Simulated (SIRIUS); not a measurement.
**RuSi: 7 runs along one coordinate**

System: RuSi (Pm-3m, 2 atoms in the cell).
Method: Kohn-Sham DFT of a periodic cell, PBEsol, dojo-sr-pbesol-0.4.1-standard, no spin polarisation (SIRIUS 7.10.0).

The 7 runs differ only in the geometry, by an even scaling of the cell at fixed fractional positions. The structure derives from a Materials Project entry.

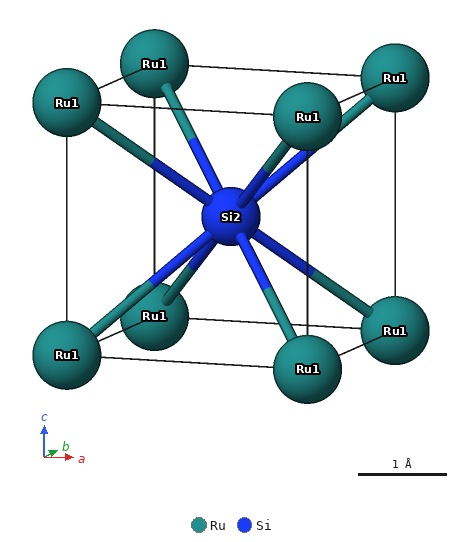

Figure 1. The structure of run 4 (ball-and-stick view of the cell of the calculation, seen slightly off an axis; atoms are numbered from 1 in the order of the input). An atom can appear more than once, as a periodic image.

## Input of run 4
```
{
  "control": {
    "processing_unit": "cpu",
    "verbosity": 2,
    "num_bands_to_print": 17,
    "print_forces": true,
    "print_stress": true
  },
  "parameters": {
    "electronic_structure_method": "pseudopotential",
    "xc_functionals": ["XC_GGA_X_PBE_SOL", "XC_GGA_C_PBE_SOL"],
    "gk_cutoff": 9.2,
    "pw_cutoff": 18.4,
    "ngridk": [9, 9, 9],
    "shiftk": [0, 0, 0],
    "smearing": "fermi_dirac",
    "smearing_width": 0.0018374661,
    "num_bands": 17,
    "num_mag_dims": 0,
    "num_dft_iter": 100,
    "energy_tol": 1e-08,
    "density_tol": 1e-06
  },
  "iterative_solver": {
    "type": "davidson",
    "min_tolerance": 1e-09,
    "tolerance_scale": [0.1, 0.25]
  },
  "mixer": {
    "type": "anderson",
    "beta": 0.7,
    "max_history": 8
  },
  "settings": {
    "tol_ne": 1e-10,
    "pseudo_grid_cutoff": 6.5
  },
  "unit_cell": {
    "lattice_vectors": [
      [5.510675837729, 0.0, 0.0],
      [0.0, 5.510675837729, 0.0],
      [0.0, 0.0, 5.510675837729]
    ],
    "atom_coordinate_units": "lattice",
    "atom_types": ["Ru", "Si"],
    "atom_files": {
      "Ru": "Ru.json",
      "Si": "Si.json"
    },
    "atoms": {
      "Ru": [
        [0.0, 0.0, 0.0]
      ],
      "Si": [
        [0.5, 0.5, 0.5]
      ]
    }
  }
}
```

Command:
```bash
upf_to_json Ru.upf
upf_to_json Si.upf
OMP_NUM_THREADS=1 sirius.scf --input=sirius.json --output=out.json --task=0
```

Lattice vectors (Å) and fractional positions of run 4:
```
   2.916124    0.000000    0.000000
   0.000000    2.916124    0.000000
   0.000000    0.000000    2.916124
Ru  0.000000  0.000000  0.000000
Si  0.500000  0.500000  0.500000
```

Run 3 differs from it as follows:
```diff
-      [5.510675837729, 0.0, 0.0],
-      [0.0, 5.510675837729, 0.0],
-      [0.0, 0.0, 5.510675837729]
+      [5.47369032173, 0.0, 0.0],
+      [0.0, 5.47369032173, 0.0],
+      [0.0, 0.0, 5.47369032173]
```

## Results, with one run withheld

| run | volume per atom (Å³) | free energy per atom, from the lowest run given (meV) | pressure (GPa) |
| --- | --- | --- | --- |
| 1 | 11.655 | 36.71 | 18.01 |
| 2 | 11.903 | 14.37 | 10.91 |
| 3 | 12.151 | ? | ? |
| 4 | 12.399 | 0.00 | −1.27 |
| 5 | 12.647 | 6.01 | −6.46 |
| 6 | 12.895 | 19.62 | −11.10 |
| 7 | 13.143 | 40.03 | −15.25 |

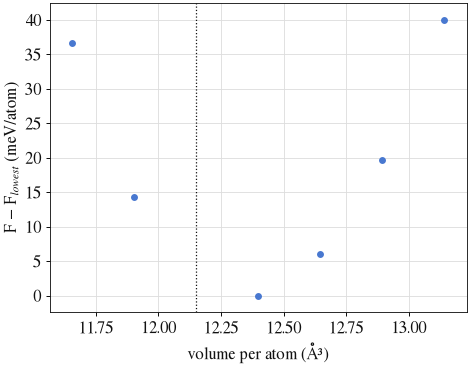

Figure 2. Free energy per atom of the runs given; the dotted line marks run 3.

Fit the runs given and predict run 3.

A cubic polynomial in V^(−2/3) (the Birch–Murnaghan form), fitted to the 6 runs given, misses them by at most 0.02 meV per atom. With x = V^(−2/3) − 0.18644 Å⁻², it reads F = 0.22959 − 1085.8 x + 6.8662e+05 x² + 5.8249e+05 x³ (meV per atom). At run 3 it gives 2.48 meV per atom, and the run itself gives 2.47. The slope of the fit gives a pressure −dF/dV of 4.52 GPa there, and the run prints 4.51 GPa. The fit has its minimum at 12.343 Å³ per atom, where V d²F/dV² gives 278 GPa: the bulk modulus at this level, since symmetry fixes the shape and the positions.

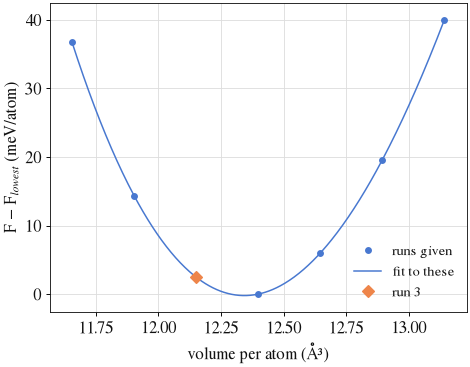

Figure 3. The fit and the withheld run.

## Some lines of the output (run 3)
```
[...]
[find] Efermi                         :       0.74066350
[find] Total energy                   :    -105.30790932 (Ha),    -210.61581865 (Ry)
[find] Free energy (E-TS)             :    -105.30803182 (Ha),    -210.61606364 (Ry)
[find] Efermi                         :       0.74071961
[find] Total energy                   :    -105.30790942 (Ha),    -210.61581884 (Ry)
[find] Free energy (E-TS)             :    -105.30803184 (Ha),    -210.61606369 (Ry)
[find] Efermi                         :       0.74073116
[find] Total energy                   :    -105.30790944 (Ha),    -210.61581888 (Ry)
[find] Free energy (E-TS)             :    -105.30803185 (Ha),    -210.61606370 (Ry)
[find] Efermi                         :       0.74073276
[find] Total energy                   :    -105.30790944 (Ha),    -210.61581887 (Ry)
[find] Efermi                         :       0.74073229
[find] Efermi                         :       0.74073266
[find] Efermi                         :       0.74073280
```

Time and hardware: 7 timed runs behind this (PBEsol single point; inputs of 2 atoms) needed 27 to 30 s of wall time each (median 28 s), on one thread of Arm Neoverse V2. The hosts were shared with other jobs, which can slow a run.
